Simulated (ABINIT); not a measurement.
## Bi₂Te₂S: band-structure run (part 1 of 3)

System: Bi₂Te₂S (R-3m, 5 atoms in the cell).
Method: Kohn-Sham DFT of a periodic cell, LDA, JTH PAW LDA v2.0, no spin polarisation (ABINIT 10.8.3).

The structure derives from an entry of the Crystallography Open Database.

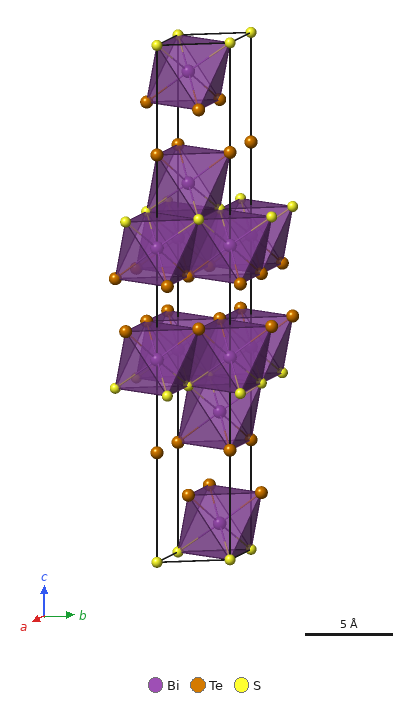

**Figure 1.** The structure (polyhedral view of the cell 3 times as large as that of the calculation, set on its symmetry axes, seen slightly off an axis; polyhedra are completed across the faces of the cell). An atom can appear more than once, as a periodic image.

### The input
```
# Datasets: ground state, then fixed potential
ndtset 2

# Pseudopotentials
pp_dirpath "./"
pseudos "Bi.LDA_PW-JTH.xml, Te.LDA_PW-JTH.xml, S.LDA_PW-JTH.xml"

# Structure
acell 3*1.0
rprim
     4.0869397456     2.3595957622    18.9418486631
    -4.0869397456     2.3595957622    18.9418486631
     0.0000000000    -4.7191915246    18.9418486631
ntypat 3
znucl 83 52 16
natom 5
typat 1 1 2 2 3
xred
     0.3920000000     0.3920000000     0.3920000000
     0.6080000000     0.6080000000     0.6080000000
     0.7880000000     0.7880000000     0.7880000000
     0.2120000000     0.2120000000     0.2120000000
     0.0000000000     0.0000000000     0.0000000000

# Plane-wave basis
ecut 816.341587 eV
pawecutdg 52.0

# Exchange and correlation
ixc 7

# Bands and occupations
occopt 3
tsmear 0.00183747

# SCF cycle
nstep 100

# Output
iomode 3
prtwf 0
prteig 0
prtebands 0
enunit 1
prtden1 1

# Dataset 1
kptopt1 1
ngkpt1 6 6 6
nshiftk1 1
shiftk1 0.0 0.0 0.0
nband1 29
tolvrs1 1.0e-9

# Dataset 2: bands along G-L-B1
iscf2 -2
getden2 1
nband2 35
nbdbuf2 4
tolwfr2 1.0e-11
kptopt2 -2
ndivsm2 5
prteig2 1
prtvol2 -3
kptbounds2
     0.0000000000     0.0000000000     0.0000000000
     0.5000000000     0.0000000000     0.0000000000
     0.5000000000     0.1770118748    -0.1770118748
```

Hardware: 1 thread of Arm Neoverse V2, 24 GiB of memory available, shared host.

Launched with:
```bash
abinit run.abi > log 2>&1
```

### Log
```
.Version 10.8.3 of ABINIT
 DATASET    1 : space group R-3 m (#166); Bravais hR (rhombohedral)
================================================================================
 Values of the parameters that define the memory need for DATASET  1.
     intxc =       0    ionmov =       0      iscf =      17    lmnmax =      18
     lnmax =       6     mgfft =     100  mpssoang =       3    mqgrid =    3001
     natom =       5  nloc_mem =       2    nspden =       1   nspinor =       1
    nsppol =       1      nsym =      12    n1xccc =       1    ntypat =       3
    occopt =       3   xclevel =       1
       mpw =        8626          nfft =     1000000          nkpt =          32
 PAW method is used; the additional fine FFT grid is defined by:
   mgfftf=       128    nfftf =   2097152
================================================================================
================================================================================

 DATASET    2 : space group R-3 m (#166); Bravais hR (rhombohedral)
================================================================================
 Values of the parameters that define the memory need for DATASET  2.
     intxc =       0    ionmov =       0      iscf =      -2    lmnmax =      18
     lnmax =       6     mgfft =     100  mpssoang =       3    mqgrid =    3001
     natom =       5  nloc_mem =       2    nspden =       1   nspinor =       1
    nsppol =       1      nsym =      12    n1xccc =       1    ntypat =       3
    occopt =       3   xclevel =       1
       mpw =        8630          nfft =     1000000          nkpt =          14
 PAW method is used; the additional fine FFT grid is defined by:
   mgfftf=       128    nfftf =   2097152
================================================================================
================================================================================

--------------------------------------------------------------------------------
------------- Echo of variables that govern the present computation ------------
--------------------------------------------------------------------------------
 -outvars: echo values of preprocessed input variables --------
            acell      1.0000000000E+00  1.0000000000E+00  1.0000000000E+00 Bohr
              amu      2.08980370E+02  1.27600000E+02  3.20660000E+01
             ecut      3.00000000E+01 Hartree
           enunit           1
           getden1          0
           getden2          1
             iscf1         17
             iscf2         -2
              ixc           7
           jdtset        1    2
           kptopt1          1
           kptopt2         -2
         kptrlatt        6    0    0      0    6    0      0    0    6
          kptrlen1     4.90432769E+01
          kptrlen2     3.00000000E+01
            natom           5
            nband1         29
            nband2         35
           nbdbuf1          0
           nbdbuf2          4
           ndtset           2
           ndivsm1          0
           ndivsm2          5
            ngfft         100     100     100
          ngfftdg         128     128     128
             nkpt1         32
             nkpt2         14
            nstep         100
             nsym          12
           ntypat           3
           occopt           3
        pawecutdg      5.20000000E+01 Hartree
        prtebands           0
           prteig1          0
           prteig2          1
           prtvol1          0
           prtvol2         -3
            prtwf           0
            rprim      4.0869397456E+00  2.3595957622E+00  1.8941848663E+01
                      -4.0869397456E+00  2.3595957622E+00  1.8941848663E+01
                       0.0000000000E+00 -4.7191915246E+00  1.8941848663E+01
           shiftk1     0.00000000E+00  0.00000000E+00  0.00000000E+00
           shiftk2     5.00000000E-01  5.00000000E-01  5.00000000E-01
          spgroup         166
           tolvrs1     1.00000000E-09
           tolvrs2     0.00000000E+00
           tolwfr1     0.00000000E+00
           tolwfr2     1.00000000E-11
           tsmear      1.83747000E-03 Hartree
            typat      1  1  2  2  3
           useylm           1
           xangst     -1.3466643409E-16 -4.1487399085E-11  1.1787747294E+01
                      -3.3533734452E-16 -6.4347816779E-11  1.8283036620E+01
                      -3.4249000960E-16 -8.3398310527E-11  2.3695777724E+01
                      -8.7358865752E-18 -2.2437022838E-11  6.3750061898E+00
                       0.0000000000E+00  0.0000000000E+00  0.0000000000E+00
            xcart     -2.5448267877E-16 -7.8399821947E-11  2.2275614028E+01
                      -6.3369574093E-16 -1.2159975051E-10  3.4549931961E+01
                      -6.4721231900E-16 -1.5759996626E-10  4.4778530240E+01
                      -1.6508433094E-17 -4.2399828245E-11  1.2047015750E+01
                       0.0000000000E+00  0.0000000000E+00  0.0000000000E+00
             xred      3.9200000000E-01  3.9200000000E-01  3.9200000000E-01
                       6.0800000000E-01  6.0800000000E-01  6.0800000000E-01
                       7.8800000000E-01  7.8800000000E-01  7.8800000000E-01
                       2.1200000000E-01  2.1200000000E-01  2.1200000000E-01
                       0.0000000000E+00  0.0000000000E+00  0.0000000000E+00
            znucl       83.00000   52.00000   16.00000

================================================================================

 chkinp: Checking input parameters for consistency, jdtset=   1.

 chkinp: Checking input parameters for consistency, jdtset=   2.

================================================================================
== DATASET  1 ==================================================================

--- !DatasetInfo
iteration_state: {dtset: 1, }
dimensions: {natom: 5, nkpt: 32, mband: 29, nsppol: 1, nspinor: 1, nspden: 1, mpw: 8626, }
cutoff_energies: {ecut:  30.0, pawecutdg:  52.0, }
electrons: {nelect:   4.80000000E+01, charge:   0.00000000E+00, occopt:   3.00000000E+00, tsmear:   1.83747000E-03, }
meta: {optdriver: 0, ionmov: 0, optcell: 0, iscf: 17, paral_kgb: 0, }
...

 Exchange-correlation functional for the present dataset will be:
  LDA: Perdew-Wang 92 LSD fit to Ceperley-Alder data - ixc=7
  J.P.Perdew and Y.Wang, PRB 45, 13244 (1992)

 Real(R)+Recip(G) space primitive vectors, cartesian coordinates (Bohr,Bohr^-1):
 R(1)=  4.0869397  2.3595958 18.9418487  G(1)=  0.1223409  0.0706336  0.0175977
 R(2)= -4.0869397  2.3595958 18.9418487  G(2)= -0.1223409  0.0706336  0.0175977
 R(3)=  0.0000000 -4.7191915 18.9418487  G(3)=  0.0000000 -0.1412671  0.0175977
 Unit cell volume ucvol=  1.0959972E+03 bohr^3
 Angles (23,13,12)=  2.41700000E+01  2.41700000E+01  2.41700000E+01 degrees

 Coarse grid specifications (used for wave-functions):

 getcut: wavevector=  0.0000  0.0000  0.0000  ngfft= 100 100 100
         ecut(hartree)=     30.000   => boxcut(ratio)=   2.07816

 Fine grid specifications (used for densities):

 getcut: wavevector=  0.0000  0.0000  0.0000  ngfft= 128 128 128
         ecut(hartree)=     52.000   => boxcut(ratio)=   2.02027

--- Pseudopotential description ------------------------------------------------
- pspini: atom type   1  psp file is ./Bi.LDA_PW-JTH.xml
 Pseudopotential format is: paw10
 basis_size (lnmax)=  6 (lmn_size= 18), orbitals=   0   0   1   1   2   2
 Spheres core radius: rc_sph= 2.41230754
 Shapefunction is BESSEL type: shapef(r,l)=aa(1,l)*jl(q(1,l)*r)+aa(2,l)*jl(q(2,l)*r)
 Radius for shape functions =  2.20555141
 Compensation charge density is not taken into account in XC energy/potential

- pspini: atom type   2  psp file is ./Te.LDA_PW-JTH.xml
 Pseudopotential format is: paw10
 basis_size (lnmax)=  4 (lmn_size=  8), orbitals=   0   0   1   1
 Spheres core radius: rc_sph= 2.31107438
 Shapefunction is SIN type: shapef(r)=[sin(pi*r/rshp)/(pi*r/rshp)]**2
 Radius for shape functions =  2.10488624
 Compensation charge density is not taken into account in XC energy/potential

- pspini: atom type   3  psp file is ./S.LDA_PW-JTH.xml
 Pseudopotential format is: paw10
 basis_size (lnmax)=  4 (lmn_size=  8), orbitals=   0   0   1   1
 Spheres core radius: rc_sph= 1.90380259
 Shapefunction is SIN type: shapef(r)=[sin(pi*r/rshp)/(pi*r/rshp)]**2
 Radius for shape functions =  1.40128485
 Compensation charge density is not taken into account in XC energy/potential

   1.31315600E+04                                ecore*ucvol(ha*bohr**3)
--------------------------------------------------------------------------------

================================================================================

--- !BeginCycle
iteration_state: {dtset: 1, }
solver: {iscf: 17, nstep: 100, nline: 4, wfoptalg: 10, }
tolerances: {tolvrs: 1.00E-09, }
...

     iter   Etot(hartree)      deltaE(h)  residm     nres2
 ETOT  1  -166.40062964412    -1.664E+02 2.789E+00 1.705E+02
 ETOT  2  -172.24050695988    -5.840E+00 2.907E-01 2.949E+02
 ETOT  3  -172.06986848663     1.706E-01 1.099E-01 8.954E+01
 ETOT  4  -172.01206321687     5.781E-02 1.584E-02 1.529E+01
 ETOT  5  -172.00801335383     4.050E-03 1.364E-02 6.005E+00
 ETOT  6  -172.00432837457     3.685E-03 1.093E-03 1.547E+00
 ETOT  7  -172.00341863469     9.097E-04 2.822E-03 4.926E-02
 ETOT  8  -172.00355952469    -1.409E-04 6.577E-04 4.495E-02
 ETOT  9  -172.00353836414     2.116E-05 1.619E-03 8.019E-03
 ETOT 10  -172.00353554930     2.815E-06 6.930E-04 1.215E-03
 ETOT 11  -172.00353658984    -1.041E-06 8.439E-04 6.638E-05
 ETOT 12  -172.00353667841    -8.858E-08 3.902E-04 3.832E-05
 ETOT 13  -172.00353667736     1.053E-09 5.110E-04 3.474E-05
 ETOT 14  -172.00353666477     1.259E-08 3.855E-04 7.115E-06
 ETOT 15  -172.00353666188     2.892E-09 2.105E-04 1.237E-07
 ETOT 16  -172.00353666202    -1.382E-10 3.329E-04 7.462E-08
 ETOT 17  -172.00353666201     7.191E-12 1.396E-04 3.812E-08
 ETOT 18  -172.00353666199     1.722E-11 2.638E-04 4.100E-09
 ETOT 19  -172.00353666199    -2.842E-12 1.046E-04 3.210E-10

 At SCF step   19       nres2   =  3.21E-10 < tolvrs=  1.00E-09 =>converged.

 Cartesian components of stress tensor (hartree/bohr^3)
  sigma(1 1)=  1.66677482E-04  sigma(3 2)=  3.90671100E-14
  sigma(2 2)=  1.66677482E-04  sigma(3 1)=  0.00000000E+00
  sigma(3 3)=  2.04536718E-04  sigma(2 1)=  0.00000000E+00

--- !ResultsGS
iteration_state: {dtset: 1, }
comment   : Summary of ground state results
lattice_vectors:
- [  4.0869397,   2.3595958,  18.9418487, ]
- [ -4.0869397,   2.3595958,  18.9418487, ]
- [  0.0000000,  -4.7191915,  18.9418487, ]
lattice_lengths: [  19.52087,   19.52087,   19.52087, ]
lattice_angles: [ 24.170,  24.170,  24.170, ] # degrees, (23, 13, 12)
lattice_volume:   1.0959972E+03
convergence: {deltae: -2.842E-12, res2:  3.210E-10, residm:  1.046E-04, diffor: null, }
etotal    :  -1.72003537E+02
entropy   :   0.00000000E+00
fermie    :   1.91835580E-03
cartesian_stress_tensor: # hartree/bohr^3
- [  1.66677482E-04,   0.00000000E+00,   0.00000000E+00, ]
- [  0.00000000E+00,   1.66677482E-04,   3.90671100E-14, ]
- [  0.00000000E+00,   3.90671100E-14,   2.04536718E-04, ]
pressure_GPa:  -5.2751E+00
xred      :
- [  3.9200E-01,   3.9200E-01,   3.9200E-01, Bi]
- [  6.0800E-01,   6.0800E-01,   6.0800E-01, Bi]
- [  7.8800E-01,   7.8800E-01,   7.8800E-01, Te]
- [  2.1200E-01,   2.1200E-01,   2.1200E-01, Te]
- [  0.0000E+00,   0.0000E+00,   0.0000E+00,  S]
cartesian_forces: # hartree/bohr
- [  1.07404288E-18,   1.84545484E-18,   8.78451754E-03, ]
- [  4.35898571E-18,   9.30102719E-19,  -8.78451754E-03, ]
- [ -3.33224107E-18,  -8.28934261E-18,  -1.63775976E-02, ]
- [ -4.81730182E-18,   4.12600627E-18,   1.63775976E-02, ]
- [  2.71651430E-18,   1.38777878E-18,  -0.00000000E+00, ]
force_length_stats: {min:   3.05047207E-18, max:   1.63775976E-02, mean:   1.00648461E-02, }
...

 Integrated electronic density in atomic spheres:
 ------------------------------------------------
 Atom  Sphere_radius  Integrated_density
    1        2.41231         12.05611916
    2        2.41231         12.05611916
    3        2.31107          3.08530106
    4        2.31107          3.08530106
    5        1.90380          3.48068635

================================================================================

 ----iterations are completed or convergence reached----

 Mean square residual over all n,k,spin=   37.506E-08; max=  10.465E-05
 reduced coordinates (array xred) for    5 atoms
       0.392000000000      0.392000000000      0.392000000000
       0.608000000000      0.608000000000      0.608000000000
       0.788000000000      0.788000000000      0.788000000000
       0.212000000000      0.212000000000      0.212000000000
       0.000000000000      0.000000000000      0.000000000000
 rms dE/dt=  2.2264E-01; max dE/dt=  3.1022E-01; dE/dt below (all hartree)
    1      -0.166395001812     -0.166395001812     -0.166395001812
    2       0.166395001812      0.166395001812      0.166395001812
    3       0.310221975154      0.310221975154      0.310221975154
    4      -0.310221975154     -0.310221975154     -0.310221975154
    5       0.000000000000      0.000000000000      0.000000000000
```

The LDA band structure behind this (5 atoms in its input) took 32 min of wall time on one thread of Arm Neoverse V2. The machine was shared with other jobs, which can slow a run.
